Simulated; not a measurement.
**CrIr3: single-point calculation (part 2 of 2)**

CrIr3 (Pm-3m, 4 atoms in the cell); DFT, PBE+U, all-electron LAPW, scalar-relativistic, Ueff = 6 eV on Cr d; Ueff = 6 eV on Ir d, spin-polarised; 9×9×9 k-mesh, Fermi–Dirac smearing of 0.05 eV, collinear spins. The structure derives from a Materials Project entry. It belongs to a series of runs on one base structure; here: U = 6 eV on Cr d and Ir d, LAPW.

Output, continued:
```
  k-point 0 ↑: bands = ["-255.9029", "-255.9029", "-255.9029", "-255.8398", "-255.8398", "-255.8398", "-255.8398", "-255.8398", "-255.8398", "-255.8095", "-255.8095", "-255.8095", "-255.7284", "-255.7284", "-255.7284", "-63.4141", "-63.3352", "-63.3352", "-40.7823", "-27.6076", "-27.6013", "-27.6013", "-27.5654", "-27.5654", "-27.5654", "-27.5637", "-27.5637", "-27.5637", "-27.5265", "-27.5265", "-27.5265", "-27.4710", "-27.4710", "-27.4710", "-27.4685", "-27.4685", "-27.4685", "-27.4379", "-27.4379", "-27.4379", "-20.6776", "-20.6776", "-20.6776", "-20.3943", "-20.3943", "-20.3943", "-20.0408", "-20.0408", "-20.0408", "-12.1959", "-12.1959", "-12.1959", "18.2325", "18.9187", "20.3801", "20.3801", "20.5362", "20.5362", "20.5362", "24.0300", "24.0300", "24.0300", "26.1683", "26.1683", "27.7357", "29.0372", "29.0372", "29.0372", "30.8266", "30.8266", "30.8266", "33.5656", "33.5656", "34.0186", "34.0186", "34.0186", "39.3393", "39.3393", "40.6773", "40.6773", "40.6773", "41.1179", "41.1179", "41.1179", "42.1618", "43.3041"]
  k-point 1 ↑: bands = ["-255.9029", "-255.9029", "-255.9029", "-255.8398", "-255.8398", "-255.8398", "-255.8398", "-255.8398", "-255.8398", "-255.8095", "-255.8095", "-255.8095", "-255.7284", "-255.7284", "-255.7284", "-63.4117", "-63.3364", "-63.3356", "-40.7815", "-27.6074", "-27.6015", "-27.6013", "-27.5654", "-27.5653", "-27.5653", "-27.5638", "-27.5638", "-27.5637", "-27.5265", "-27.5265", "-27.5265", "-27.4710", "-27.4709", "-27.4709", "-27.4686", "-27.4686", "-27.4685", "-27.4379", "-27.4379", "-27.4379", "-20.6680", "-20.6680", "-20.6629", "-20.3973", "-20.3973", "-20.3952", "-20.0589", "-20.0485", "-20.0485", "-12.1990", "-12.1978", "-12.1978", "18.4012", "19.0553", "20.4238", "20.5370", "20.6030", "20.6353", "20.6353", "23.9125", "24.0051", "24.0051", "25.9631", "26.1717", "27.5343", "28.1563", "28.1563", "29.0378", "30.0214", "31.5815", "31.5815", "33.5138", "33.5200", "34.0093", "34.0865", "34.0865", "38.9689", "39.3965", "40.7354", "40.7354", "41.1135", "41.1685", "41.3884", "41.3884", "42.5207", "43.5924"]
  k-point 2 ↑: bands = ["-255.9029", "-255.9029", "-255.9029", "-255.8398", "-255.8398", "-255.8398", "-255.8398", "-255.8398", "-255.8398", "-255.8095", "-255.8095", "-255.8095", "-255.7284", "-255.7284", "-255.7284", "-63.4053", "-63.3397", "-63.3366", "-40.7789", "-27.6070", "-27.6020", "-27.6013", "-27.5653", "-27.5651", "-27.5651", "-27.5639", "-27.5639", "-27.5636", "-27.5265", "-27.5265", "-27.5265", "-27.4710", "-27.4707", "-27.4707", "-27.4688", "-27.4688", "-27.4685", "-27.4379", "-27.4379", "-27.4379", "-20.6410", "-20.6410", "-20.6212", "-20.4076", "-20.4076", "-20.3977", "-20.1091", "-20.0682", "-20.0682", "-12.2068", "-12.2026", "-12.2026", "18.8691", "19.4320", "20.5721", "20.7938", "20.9197", "20.9197", "20.9872", "23.5961", "23.9383", "23.9383", "25.4079", "26.1473", "26.8603", "26.8603", "26.9944", "28.3182", "29.0395", "32.1976", "32.1976", "33.2965", "33.3776", "33.9873", "34.7076", "34.7076", "38.2922", "39.1058", "40.4198", "40.4198", "41.1787", "42.2608", "42.5172", "42.5172", "43.5758", "44.4016"]
  k-point 34 ↓: bands = ["-255.8149", "-255.8149", "-255.8149", "-255.7951", "-255.7951", "-255.7951", "-255.7951", "-255.7951", "-255.7951", "-255.7907", "-255.7907", "-255.7907", "-255.6913", "-255.6913", "-255.6913", "-63.0454", "-63.0430", "-63.0430", "-44.6360", "-27.4899", "-27.4897", "-27.4897", "-27.4865", "-27.4865", "-27.4762", "-27.4656", "-27.4655", "-27.4655", "-27.4630", "-27.4630", "-27.4630", "-27.4182", "-27.4182", "-27.4182", "-27.4102", "-27.4102", "-27.4101", "-27.3793", "-27.3737", "-27.3737", "-20.4235", "-20.2115", "-20.2115", "-20.2110", "-19.7101", "-19.7101", "-19.7035", "-19.6888", "-19.6888", "-16.0117", "-16.0099", "-16.0099", "20.3602", "20.4450", "20.4450", "21.4928", "23.2437", "23.3279", "23.3279", "23.4633", "23.4633", "23.5441", "23.6951", "23.6951", "26.4235", "26.8662", "26.8662", "27.4902", "27.6094", "27.6094", "28.9604", "28.9604", "29.0591", "29.2225", "29.7710", "29.7710", "35.8308", "35.8308", "36.2968", "37.9262", "42.8285", "42.8959", "42.8959", "42.9401", "47.4331", "47.4467"]
Occupation matrices written to [file]
--- Löwdin populations: 4 sites ---
  site symbol       q [e]    m [muB]
     0     Cr     23.5458    -4.2891
     1     Ir     76.9779     0.6838
     2     Ir     76.9779     0.6838
     3     Ir     76.9779     0.6838
  spilling = 0.002042 (of n_electrons = 255.000000)
--- Occupation matrices: 4 shells (run DFT+U table (ortho-atomic); ε = 2.00e-2, under-converged) ---
  Cr0 d_3D: site group Oh (m-3m)
  Cr0 d_3D up     Tr n = 0.3374  λ = 0.054 0.054 0.077 0.077 0.077  [2× z2 0.50 (Eg 1.00) Eg(1.00) | 3× xz 0.33 (T2g 1.00) T2g(1.00)]
  Cr0 d_3D dn     Tr n = 4.4910  λ = 0.861 0.861 0.861 0.953 0.953  [3× xz 0.33 (T2g 1.00) T2g(1.00) | 2× z2 0.50 (Eg 1.00) Eg(1.00)]
  Ir1 d_5D: site group D4h (4/mmm)
  Ir1 d_5D up     Tr n = 4.3868  λ = 0.789 0.789 0.902 0.951 0.955  [2× xz 0.50 (T2g 1.00) Eg(1.00) | z2 0.75 (Eg 1.00) B1g(1.00) | 2× yz 0.50 (Eg 0.50) A1g(0.50)]
  Ir1 d_5D dn     Tr n = 3.7225  λ = 0.537 0.687 0.687 0.885 0.926  [yz 1.00 (T2g 1.00) B2g(1.00) | 2× xz 0.50 (T2g 1.00) Eg(1.00) | z2 0.75 (Eg 1.00) B1g(1.00) | x2-y2 0.75 (Eg 1.00) A1g(1.00)]
  Ir2 d_5D: site group D4h (4/mmm)
  Ir2 d_5D up     Tr n = 4.3868  λ = 0.789 0.789 0.902 0.951 0.955  [2× xz 0.50 (T2g 1.00) Eg(1.00) | x2-y2 1.00 (Eg 1.00) B1g(1.00) | 2× z2 0.50 (Eg 0.50) A1g(0.50)]
  Ir2 d_5D dn     Tr n = 3.7225  λ = 0.537 0.687 0.687 0.885 0.926  [xy 1.00 (T2g 1.00) B2g(1.00) | 2× xz 0.50 (T2g 1.00) Eg(1.00) | x2-y2 1.00 (Eg 1.00) B1g(1.00) | z2 1.00 (Eg 1.00) A1g(1.00)]
  Ir3 d_5D: site group D4h (4/mmm)
  Ir3 d_5D up     Tr n = 4.3868  λ = 0.789 0.789 0.902 0.951 0.955  [2× yz 0.50 (T2g 1.00) Eg(1.00) | z2 0.75 (Eg 1.00) B1g(1.00) | 2× xz 0.50 (Eg 0.50) A1g(0.50)]
  Ir3 d_5D dn     Tr n = 3.7225  λ = 0.537 0.687 0.687 0.885 0.926  [xz 1.00 (T2g 1.00) B2g(1.00) | 2× yz 0.50 (T2g 1.00) Eg(1.00) | z2 0.75 (Eg 1.00) B1g(1.00) | x2-y2 0.75 (Eg 1.00) A1g(1.00)]
  Tr n, λ and their labels are of the run-group-symmetrised matrices; stabiliser: 48 of 96 elements of G0×{1,Θ} (closed), max defect 3.5e-15 at τ = 1.2e-2
```

File occupations.tsv:
```
# site	symbol	l	channel	k	occupation	cluster	real_ylm_label	real_ylm_weight	cubic_label	cubic_weight	pseudocubic_irrep	site_irrep	w_site_irrep	cell_site_irrep	w_cell_site_irrep
# projection_atom_Cr: 1s2 2s2 2p6 3s2 3p6 3d5 4s1
# projection_atom_Ir: 1s2 2s2 2p6 3s2 3p6 3d10 4s2 4p6 4d10 4f14 5s2 5p6 5d7 6s2
# site_irrep/w_site_irrep = the cluster's dominant irrep under the shell's site group (Mulliken, in the setting of the per-shell frame z, x; double-valued rows on a spinor block under rep=spin_orbital) and its weight, the cluster's purity; - without a site group
# cell_site_irrep/w_cell_site_irrep = the same under the site's group on the run's cell, the crystal's operations that keep its lattice, with its own per-shell comment where it differs; - as there, and where that group is no smaller or either group is refused
# per-shell comment: orbit = the lowest-index site symmetry-equivalent to the shell's (equal orbit: frames transported one onto the other, site_irrep comparable row by row); site group = Schoenflies (Hermann-Mauguin) with its order |G| and the Cartesian reference frame z, x its Mulliken setting refers to; rep = the representation it acts by
# run-wide comments: labels = the matrices that occupation, Tr n and the labels are of; stabiliser = how many of the operations of the cell's group, counted once without and once with time reversal, leave the matrices, ahead of any post-hoc average, as they are within tolerance, on spinors without spin-orbit coupling up to a turn of all spins (closed: these form a group); max_defect = the most by which one of these changes a shell's matrix (Frobenius norm, both spins together: an unpolarised matrix counts once for each spin)
# basis = run DFT+U table (ortho-atomic)
# labels = run-group-symmetrised matrices
# epsilon = 2.000000e-2 provisional = false under_converged = true
# stabiliser = 48/96 closed max_defect = 3.522548e-15 tolerance = 1.201246e-2
# site 0 Cr l=2_3D: orbit=0, site group Oh (m-3m), |G|=48, z=[0.000000, 0.000000, 1.000000], x=[1.000000, 0.000000, 0.000000], rep=spin
0	Cr	2_3D	up	0	0.053550	0	z2	0.5000	z2	0.5000	Eg	Eg	1.0000	-	-
0	Cr	2_3D	up	1	0.053550	0	z2	0.5000	z2	0.5000	Eg	Eg	1.0000	-	-
0	Cr	2_3D	up	2	0.076767	1	xz	0.3333	xz	0.3333	T2g	T2g	1.0000	-	-
0	Cr	2_3D	up	3	0.076767	1	xz	0.3333	xz	0.3333	T2g	T2g	1.0000	-	-
0	Cr	2_3D	up	4	0.076767	1	xz	0.3333	xz	0.3333	T2g	T2g	1.0000	-	-
# Tr n = 0.337401
0	Cr	2_3D	dn	0	0.861371	0	xz	0.3333	xz	0.3333	T2g	T2g	1.0000	-	-
0	Cr	2_3D	dn	1	0.861371	0	xz	0.3333	xz	0.3333	T2g	T2g	1.0000	-	-
0	Cr	2_3D	dn	2	0.861371	0	xz	0.3333	xz	0.3333	T2g	T2g	1.0000	-	-
0	Cr	2_3D	dn	3	0.953445	1	z2	0.5000	z2	0.5000	Eg	Eg	1.0000	-	-
0	Cr	2_3D	dn	4	0.953445	1	z2	0.5000	z2	0.5000	Eg	Eg	1.0000	-	-
# Tr n = 4.491004
# site 1 Ir l=2_5D: orbit=1, site group D4h (4/mmm), |G|=16, z=[1.000000, 0.000000, 0.000000], x=[0.000000, 0.000000, 1.000000], rep=spin
1	Ir	2_5D	up	0	0.789483	0	xz	0.5000	xz	0.5000	T2g	Eg	1.0000	-	-
1	Ir	2_5D	up	1	0.789483	0	xz	0.5000	xz	0.5000	T2g	Eg	1.0000	-	-
1	Ir	2_5D	up	2	0.902449	1	z2	0.7500	z2	0.7500	Eg	B1g	1.0000	-	-
1	Ir	2_5D	up	3	0.950530	2	yz	0.5000	yz	0.5000	Eg	A1g	0.5000	-	-
1	Ir	2_5D	up	4	0.954809	2	yz	0.5000	yz	0.5000	Eg	A1g	0.5000	-	-
# Tr n = 4.386754
1	Ir	2_5D	dn	0	0.536959	0	yz	1.0000	yz	1.0000	T2g	B2g	1.0000	-	-
1	Ir	2_5D	dn	1	0.687483	1	xz	0.5000	xz	0.5000	T2g	Eg	1.0000	-	-
1	Ir	2_5D	dn	2	0.687483	1	xz	0.5000	xz	0.5000	T2g	Eg	1.0000	-	-
1	Ir	2_5D	dn	3	0.884998	2	z2	0.7500	z2	0.7500	Eg	B1g	1.0000	-	-
1	Ir	2_5D	dn	4	0.925588	3	x2-y2	0.7500	x2-y2	0.7500	Eg	A1g	1.0000	-	-
# Tr n = 3.722512
# site 2 Ir l=2_5D: orbit=1, site group D4h (4/mmm), |G|=16, z=[0.000000, 0.000000, 1.000000], x=[0.000000, 1.000000, 0.000000], rep=spin
2	Ir	2_5D	up	0	0.789483	0	xz	0.5000	xz	0.5000	T2g	Eg	1.0000	-	-
2	Ir	2_5D	up	1	0.789483	0	xz	0.5000	xz	0.5000	T2g	Eg	1.0000	-	-
2	Ir	2_5D	up	2	0.902449	1	x2-y2	1.0000	x2-y2	1.0000	Eg	B1g	1.0000	-	-
2	Ir	2_5D	up	3	0.950530	2	z2	0.5000	z2	0.5000	Eg	A1g	0.5000	-	-
2	Ir	2_5D	up	4	0.954809	2	z2	0.5000	z2	0.5000	Eg	A1g	0.5000	-	-
# Tr n = 4.386754
2	Ir	2_5D	dn	0	0.536959	0	xy	1.0000	xy	1.0000	T2g	B2g	1.0000	-	-
2	Ir	2_5D	dn	1	0.687483	1	xz	0.5000	xz	0.5000	T2g	Eg	1.0000	-	-
2	Ir	2_5D	dn	2	0.687483	1	xz	0.5000	xz	0.5000	T2g	Eg	1.0000	-	-
2	Ir	2_5D	dn	3	0.884998	2	x2-y2	1.0000	x2-y2	1.0000	Eg	B1g	1.0000	-	-
2	Ir	2_5D	dn	4	0.925588	3	z2	1.0000	z2	1.0000	Eg	A1g	1.0000	-	-
# Tr n = 3.722512
# site 3 Ir l=2_5D: orbit=1, site group D4h (4/mmm), |G|=16, z=[0.000000, -1.000000, 0.000000], x=[0.000000, 0.000000, -1.000000], rep=spin
3	Ir	2_5D	up	0	0.789483	0	yz	0.5000	yz	0.5000	T2g	Eg	1.0000	-	-
3	Ir	2_5D	up	1	0.789483	0	yz	0.5000	yz	0.5000	T2g	Eg	1.0000	-	-
3	Ir	2_5D	up	2	0.902449	1	z2	0.7500	z2	0.7500	Eg	B1g	1.0000	-	-
3	Ir	2_5D	up	3	0.950530	2	xz	0.5000	xz	0.5000	Eg	A1g	0.5000	-	-
3	Ir	2_5D	up	4	0.954809	2	xz	0.5000	xz	0.5000	Eg	A1g	0.5000	-	-
# Tr n = 4.386754
3	Ir	2_5D	dn	0	0.536959	0	xz	1.0000	xz	1.0000	T2g	B2g	1.0000	-	-
3	Ir	2_5D	dn	1	0.687483	1	yz	0.5000	yz	0.5000	T2g	Eg	1.0000	-	-
3	Ir	2_5D	dn	2	0.687483	1	yz	0.5000	yz	0.5000	T2g	Eg	1.0000	-	-
3	Ir	2_5D	dn	3	0.884998	2	z2	0.7500	z2	0.7500	Eg	B1g	1.0000	-	-
3	Ir	2_5D	dn	4	0.925588	3	x2-y2	0.7500	x2-y2	0.7500	Eg	A1g	1.0000	-	-
# Tr n = 3.722512
```

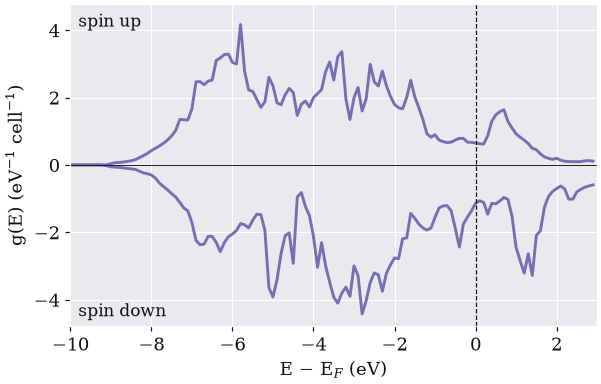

*Density of states, with energies from the Fermi level.*

There are states at the Fermi level: a metal at this level of theory.

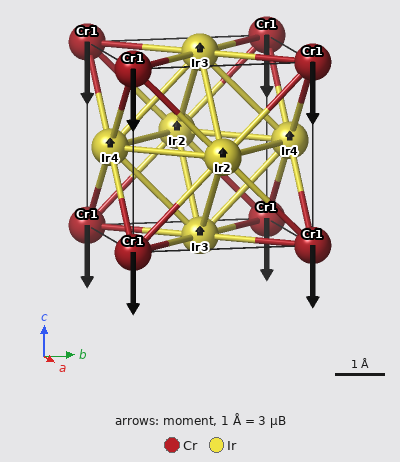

*Magnetic moments of the sites as black arrows (ball-and-stick view of the cell of the calculation, seen slightly off an axis; atoms are numbered from 1 in the order of the input); small moments hardly show. The run is collinear, so the axis drawn is arbitrary.*

Site moments: Cr1 (−3.96 μB); all 3 Ir atoms (0.61 μB). They are counted near the atoms and needn't add up to the moment of the cell.

This output came from the following input.

Input:
```yaml
crystal:
  lattice:
    - [3.8141374133, 0.0, 0.0]
    - [0.0, 3.8141374133, 0.0]
    - [0.0, 0.0, 3.8141374133]
  atoms:
    - { symbol: Cr, position: [0.0, 0.0, 0.0], spin: -3.0 }
    - { symbol: Ir, position: [0.0, 0.5, 0.5], spin: 0.8 }
    - { symbol: Ir, position: [0.5, 0.5, 0.0], spin: 0.8 }
    - { symbol: Ir, position: [0.5, 0.0, 0.5], spin: 0.8 }
magnetization:
  spin_polarized: true
kpoints:
  mp_grid: { grid: [9, 9, 9] }
scf:
  occupations: { method: fermi_dirac, width: 0.05 }
hamiltonian:
  xc: pbe
  pseudopotentials: { kind: all_electron, lapw: { basis_error: 0.001 } }
  hubbard:
    sites: [{ species: Cr, l: d, u_eff: 6 }, { species: Ir, l: d, u_eff: 6 }]
output:
  forces: true
  stress: true
  eigenvalues: true
  hubbard: { sites: [{ species: Cr, l: d }, { species: Ir, l: d }] }
  populations: true
  dos: { projected: true, de: 0.1, e_range: [-10, 8] }
```

Run as:
```bash
dft run input.yaml --threads 2 --pin off --max-ram 6144MiB --backend cpu --events-out ev --progress --plain --runs-dir out
```

Results in brief:

- outcome: converged
- space group (tolerance 0.01 Å): Pm-3m (221)
- electrons in bands (core shells apart): 137
- free energy: −1483656.8246 eV
- Fermi energy: 27.404 eV
- net moment of the cell: −2.31 μB
- integrated absolute moment: 6.04 μB
- pressure: 25.42 GPa
- electronic character: metal
- largest force (length of the vector): under 0.001 eV/Å
- hardware: 2 threads of Arm Neoverse V2, 24 GiB of memory available, shared host
- wall time: 11 min (CPU time 22 min)
- peak memory: 2.4 GiB

Notes:

Notes on the run: the search outside the symmetry group is no proof of a minimum. Spin–orbit coupling is left out, which matters for Ir. The cell is under a pressure of 25 GPa at this level, so it is not at its equilibrium volume.
